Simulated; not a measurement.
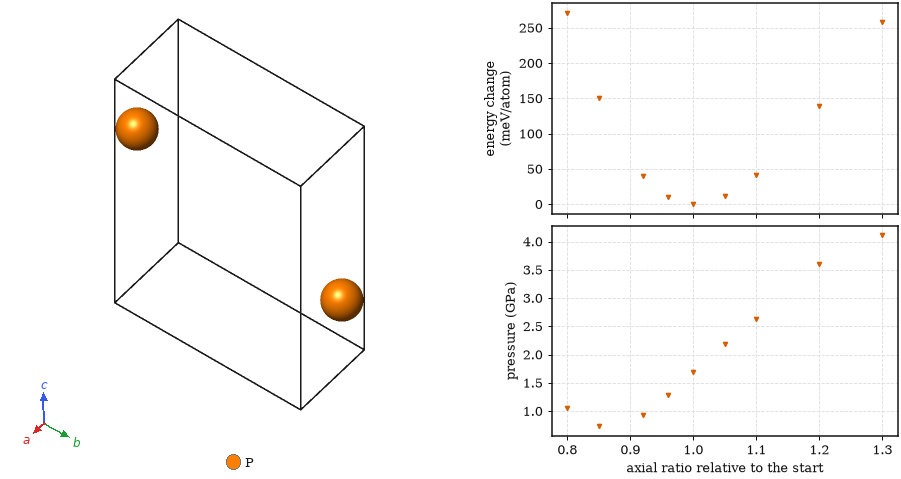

The figure shows the energy change and pressure against relative axial ratio for P, space group Imma (No. 74). The cell is drawn beside the plot.

Structure:
```
CELL_PARAMETERS angstrom
-1.69151 2.51517 1.85894
1.69151 -2.51517 1.85894
1.69151 2.51517 -1.85894
ATOMIC_POSITIONS crystal
P 0.80331 0.05331 0.75000
P 0.19669 0.94669 0.25000
```

How it was computed, with an electronic-structure code: deformation of a crystal at fixed volume, lengths along the axis scaled against those across it, fractional coordinates fixed, by plane-wave density functional theory with PAW datasets, free energies less that of the undisturbed cell, pressure positive in compression; scalar-relativistic. Level: r2SCAN, no spin polarisation.

wave cutoff 350 eV; k mesh 10×10×10; occupations Gaussian; smearing width 0.15 eV; k shift (0, 0, 0) (mesh steps); start as given; path axial; axis direction (0, 0, 1) (Cartesian unit vector).

Question: Where is the energy change lowest, and are there other minima?

Answer: The lowest computed point is at relative axial ratio 1.00 (0 meV/atom), and no other minimum shows.

Question: Read off the course of the pressure.

Answer: It goes from 1.050 GPa at relative axial ratio 0.80 to 4.112 GPa at 1.30, not monotonically, with a low of 0.729 GPa at 0.85.

Note: coarse k mesh; cutoff under the advised one; reference crystal is not relaxed; the atomic fractions, and in a volume scan the shape, are frozen while scaling, which makes layered, chain and framework solids too stiff.

Run times: 9 of the runs behind this (r2SCAN single point; inputs of 2 atoms) took 8.7 to 12 s of wall time each (median 10 s), on one thread of Intel Xeon at 2.5 GHz (Skylake/Cascade Lake). Launch command: `dft run input.yaml --threads 1 --pin off --max-ram 2560MiB --backend cpu --events-out ev --progress --plain --runs-dir out`. The hosts were shared, and the program was a development build.
